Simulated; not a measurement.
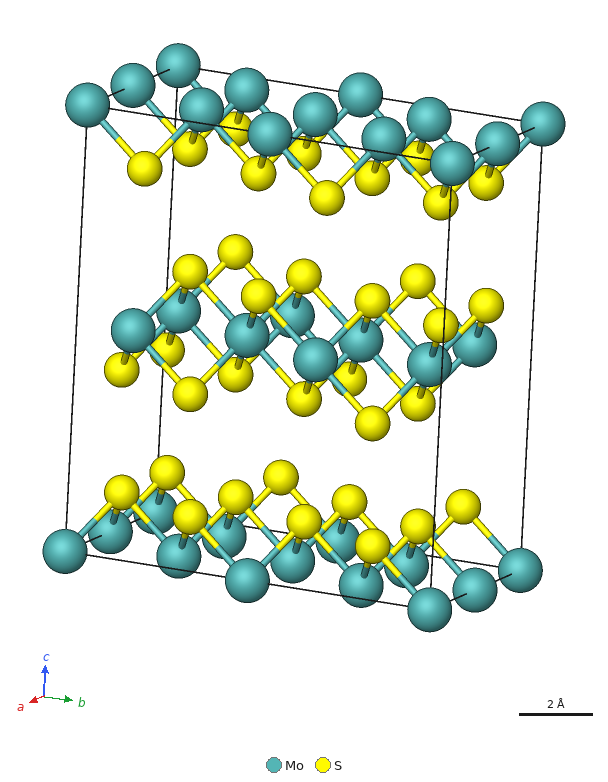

Fig. 1: The input geometry (ball-and-stick view of the cell of the calculation, seen slightly off an axis). An atom can appear more than once, as a periodic image.

# MoS$_{2}$: single-point calculation (part 1 of 2)

MoS$_{2}$ (48 atoms in the cell), computed with DFT PBE, scalar-relativistic, plane waves, PAW, no spin polarisation.

The structure derives from an entry of the Crystallography Open Database.

Log
```
Engine: dft, aarch64-unknown-linux-gnu
Pseudopotentials: kind: paw
Pseudopotential: Mo, paw, valence charge 14, recommended cutoff 420 eV (normal), Mo.paw
Pseudopotential: S, paw, valence charge 6, recommended cutoff 420 eV (normal), S.paw
Functional definition: PBE
  parameter kappa = 0.804
  parameter beta = 0.06672455060314922
  exchange = pbe_x(kappa = kappa, mu = beta*pi^2/3)
  correlation = pbe_c(beta = beta)
Crystal: 48 atoms, lattice volume = 852.000 Å³
Basis set: ecut = 420 eV, 16695 PW (Γ), exchange–correlation on 90×150×180 points (8 copies of the dense FFT grid, shifted against one another)
Bands: 256, of which v1, the nominal top of the filled ones, is band 208 counted from 1 (207 counted from 0)
Symmetry: 32 space group operations
Space group: R-3m (ITA 166), of the structure as read, at distance tolerance 9.5e-5 Å
k-points: 2
Non-local potential: Mo, projectors of the file, l = 0: 3, l = 1: 2, l = 2: 2, l = 3: 1
Non-local potential: S, projectors of the file, l = 0: 2, l = 1: 2, l = 2: 2
PAW form: soft (Blöchl's): semilocal exchange-correlation on the pseudo side does not see the compensation charge
PAW one-centre angular grid: Mo, 590 points (default); XC on 64 Gauss nodes
PAW one-centre angular grid: S, 110 points (default); XC on 64 Gauss nodes
Initial density: superposition of atomic densities (neutral atoms: chi_scale 0, normalization atom), corrected by the library's trained network
Initial wavefunctions: pseudopotential atomic-orbital guess
Functional: x = pbe(κ = 0.804, μ = 0.2195149727645171), c = pbe(β = 0.06672455060314922)
SCF iter   1: F=—  HF=-108188.805914 eV  |F-HF|=—  |Δ(HF+E_count)|=         —  Δρ=7.82e-3  dr2=7.33e-1  ethr=1.77e-3  ⟨swp⟩=6.0  Hψ=1954  notcnv=0
preconditioner: auto → LDOS  [metal: Δε(μ)=0.048 eV  Ē_g=7.525 eV  σ=0.050 eV  W_gap=0.49  n_scr=208 (ndim 8)  ℏωp=21.6 eV  f_vac=0.014  D(μ)=54.44/eV (n_scr^D=556)  β→1.0]
SCF iter   2: F=—  HF=-108188.730784 eV  |F-HF|=—  |Δ(HF+E_count)|=   7.51e-2  Δρ=4.73e-3  dr2=1.19e-1  ethr=1.76e-4  ⟨swp⟩=2.5  Hψ=935  notcnv=0  defer=72
SCF iter   3: F=—  HF=-108188.694972 eV  |F-HF|=—  |Δ(HF+E_count)|=   3.58e-2  Δρ=1.05e-3  dr2=1.90e-2  ethr=2.85e-5  ⟨swp⟩=2.0  Hψ=857  notcnv=0  defer=42
automatic band count: iteration 3 solves 241 bands in place of 256: the levels show a gap, and the empty bands left out lie too high to hold charge; the band table lists the bands solved (type scf.n_extra_bands for more)
SCF iter   4: F=—  HF=-108188.693181 eV  |F-HF|=—  |Δ(HF+E_count)|=   1.79e-3  Δρ=4.28e-4  dr2=3.54e-3  ethr=4.58e-6  ⟨swp⟩=3.0  Hψ=836  notcnv=0  defer=72
automatic band count: iteration 4 solves 256 bands in place of 241: the levels no longer show a gap clear of their residuals, so the SCF keeps every band
SCF iter   5: F=—  HF=-108188.692726 eV  |F-HF|=—  |Δ(HF+E_count)|=   4.55e-4  Δρ=1.14e-4  dr2=2.53e-4  ethr=8.51e-7  ⟨swp⟩=2.0  Hψ=625  notcnv=0  defer=72
SCF iter   6: F=—  HF=-108188.692713 eV  |F-HF|=—  |Δ(HF+E_count)|=   1.33e-5  Δρ=4.17e-5  dr2=1.49e-5  ethr=6.08e-8  ⟨swp⟩=2.0  Hψ=668  notcnv=0  defer=72
SCF iter   7: F=—  HF=-108188.692379 eV  |F-HF|=—  |Δ(HF+E_count)|=   3.34e-4  Δρ=1.12e-5  dr2=1.11e-6  ethr=3.58e-9  ⟨swp⟩=2.0  Hψ=708  notcnv=0  defer=72
SCF iter   8: F=—  HF=-108188.692380 eV  |F-HF|=—  |Δ(HF+E_count)|=   5.94e-7  Δρ=3.51e-6  dr2=1.28e-7  ethr=2.67e-10  ⟨swp⟩=2.0  Hψ=702  notcnv=0  defer=72
SCF iter   9: F=-108188.692380 eV  HF=-108188.692380 eV  |F-HF|=1.72e-9  |Δ(HF+E_count)|=   6.63e-8  Δρ=7.13e-7  dr2=6.28e-9  ethr=2.40e-11  ⟨swp⟩=15.0  Hψ=2711  notcnv=0
SCF 1 converged in 9 iterations: F = -108188.692380 eV  dr2 = 6.28e-9
  greatest PAW one-centre occupation: 0.998 electrons in one spin orbital (limit 2), on the Mo atom at site 15 (counted from 0), in its partial waves of l = 0
```

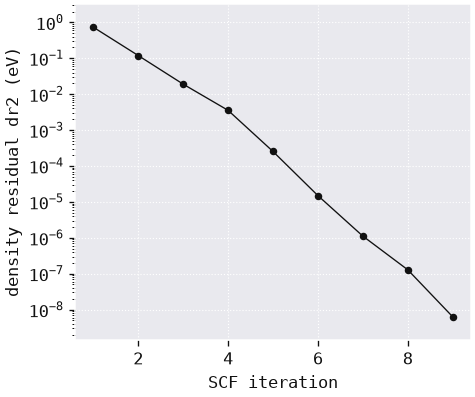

Fig. 2: Convergence of the self-consistent field: density residual dr2 against the SCF iteration. The residual falls at every step.

```
SCF converged after 9 iterations
Free energy (F): -108188.692380 eV
Harris-Foulkes:  -108188.692380 eV  (|F-HF|=1.72e-9)
Internal energy: -108188.621201 eV  (E = F + TS)
E sigma→0 (E₀):  -108188.656790 eV
Entropy (-TS):   -0.071179 eV (-1.483 meV/atom)
Fermi energy:    11.150967 eV
--- Per-component energies (eV) ---
  E_band       = -2474.083728
  E_kinetic    = 10544.099306
  E_local      = -31668.290457  (includes V_loc(G=0)·N_el)
  E_nonlocal   = 3193.806553
  E_hartree    = 12204.868376
  E_xc         = -6067.449245
  E_vxc        = -6495.286289  (∫ρ·V_xc dr)
  E_paw        = -70428.609277  (= ΣΔE_a)
  E_vpaw       = -2458.155515  (= ΣTr[D̂ρ^β])
  E_aug_tail   = 0.000643  (compensation charges beyond the density's cutoff)
  E_ewald      = -25967.047099
  E_smearing   = -0.071179  (= −TS)
  E_closure    = 0.000000  (closes the sum)
  Σ components = -108188.692380   (vs F -108188.692380, Δ=0.00e0)
--- Forces (eV/Å), atoms counted from 1 ---
  atom   1  Mo    -0.00000000    -0.00000000     0.00000000
  atom   2  Mo     0.00000000    -0.00000000    -0.00000000
  atom   3  Mo    -0.00000000    -0.00000000    -0.00000000
  atom   4  Mo     0.00000000     0.00000000    -0.00000000
  atom   5  Mo     0.00000000     0.00000000    -0.00000000
  atom   6  Mo     0.00000000    -0.00000000     0.00000000
  atom   7  Mo    -0.00000000     0.00000000     0.00000000
  atom   8  Mo     0.00000000    -0.00000000     0.00000000
  atom   9  Mo    -0.00000000    -0.00000000    -0.00000000
  atom  10  Mo    -0.00000000     0.00000000     0.00000000
  atom  11  Mo     0.00000000     0.00000000    -0.00000000
  atom  12  Mo     0.00000000    -0.00000000     0.00000000
  atom  13  Mo    -0.00000000     0.00000000     0.00000000
  atom  14  Mo    -0.00000000     0.00000000     0.00000000
  atom  15  Mo    -0.00000000     0.00000000     0.00000000
  atom  16  Mo     0.00000000     0.00000000    -0.00000000
  atom  17  S     -0.02216660    -0.05407892     0.79046044
  atom  18  S     -0.02216660    -0.05407892     0.79046044
  atom  19  S     -0.02216660    -0.05407892     0.79046044
  atom  20  S     -0.02216660    -0.05407892     0.79046044
  atom  21  S     -0.02216660    -0.05407892     0.79046044
  atom  22  S     -0.02216660    -0.05407892     0.79046044
  atom  23  S     -0.02216660    -0.05407892     0.79046044
  atom  24  S     -0.02216660    -0.05407892     0.79046044
  atom  25  S     -0.02216660    -0.05407892     0.79046044
  atom  26  S     -0.02216660    -0.05407892     0.79046044
  atom  27  S     -0.02216660    -0.05407892     0.79046044
  atom  28  S     -0.02216660    -0.05407892     0.79046044
  atom  29  S     -0.02216660    -0.05407892     0.79046044
  atom  30  S     -0.02216660    -0.05407892     0.79046044
  atom  31  S     -0.02216660    -0.05407892     0.79046044
  atom  32  S     -0.02216660    -0.05407892     0.79046044
  atom  33  S      0.02216660     0.05407892    -0.79046044
  atom  34  S      0.02216660     0.05407892    -0.79046044
  atom  35  S      0.02216660     0.05407892    -0.79046044
  atom  36  S      0.02216660     0.05407892    -0.79046044
  atom  37  S      0.02216660     0.05407892    -0.79046044
  atom  38  S      0.02216660     0.05407892    -0.79046044
  atom  39  S      0.02216660     0.05407892    -0.79046044
  atom  40  S      0.02216660     0.05407892    -0.79046044
  atom  41  S      0.02216660     0.05407892    -0.79046044
  atom  42  S      0.02216660     0.05407892    -0.79046044
  atom  43  S      0.02216660     0.05407892    -0.79046044
  atom  44  S      0.02216660     0.05407892    -0.79046044
  atom  45  S      0.02216660     0.05407892    -0.79046044
  atom  46  S      0.02216660     0.05407892    -0.79046044
  atom  47  S      0.02216660     0.05407892    -0.79046044
  atom  48  S      0.02216660     0.05407892    -0.79046044
  max |Σ_I F_I| component: 2.22e-16 eV/Å
--- Band table (eV) ---
```

Timing: the run behind this (48 atoms in its input) took 7.4 s of wall time on 4 threads of Arm Neoverse V2, with a peak memory of 2.3 GiB. Launch command: `dft run input.yaml --threads 4 --pin off --max-ram 10240MiB --backend cpu --events-out ev --progress --plain --runs-dir out`. The host was shared, so the time is rough. The program was a development build.
